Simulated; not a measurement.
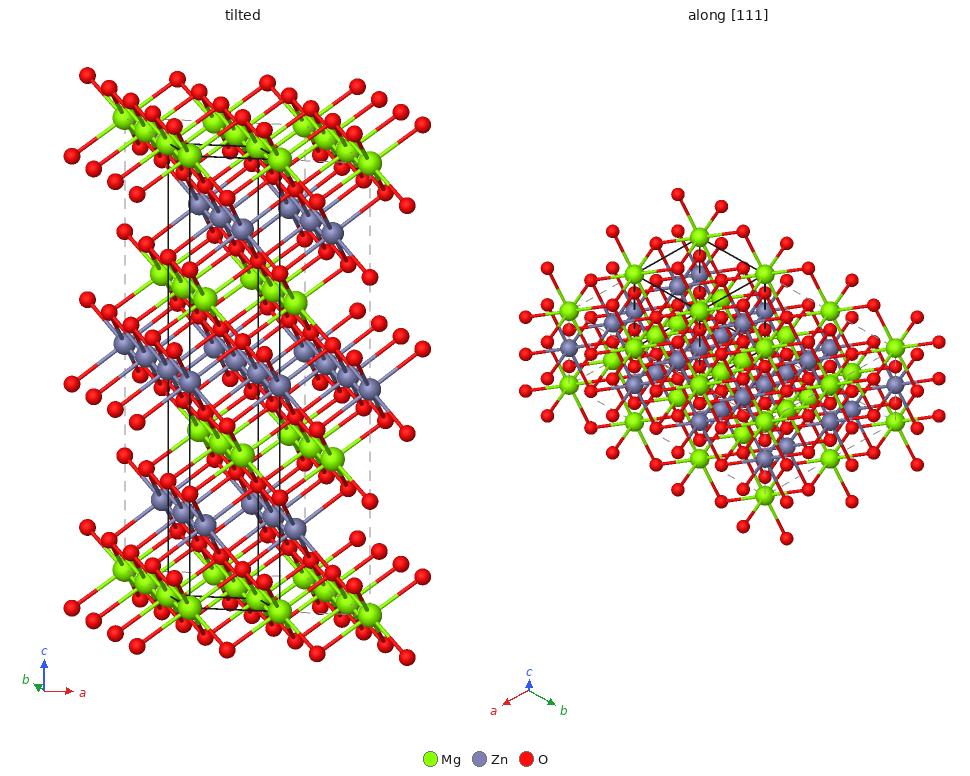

The crystal in a ball-and-stick representation, seen slightly off an axis and along [111]. A block of 2×3×1 cells is shown, with one conventional unit cell in solid outline. Some neighbours outside the box are added.

Its composition is MgZnO2. The atoms follow space group R-3m (No. 166); the Bravais lattice is rhombohedral (trigonal R). The prototype is α-NaFeO₂ type. Counting shared atoms by their share gives 3 Mg, 3 Zn, 6 O, or 12 atoms. Each Mg atom is coordinated by six O in an octahedral arrangement. Each Zn has six O in an octahedral arrangement. The O atoms are each bonded to three Mg and three Zn in an octahedral arrangement. The bonds build a three-dimensional framework.

The initial geometry was a structure listed in the Materials Project. It was relaxed with the program, DFT, LDA, plane waves, PAW.

The LDA relaxation behind this (4 atoms in its input) took 4.8 s (wall time) on 2 threads of AMD EPYC 9R45 (Zen 5), with a peak memory of 0.42 GiB. The host was shared, and the program was a development build.
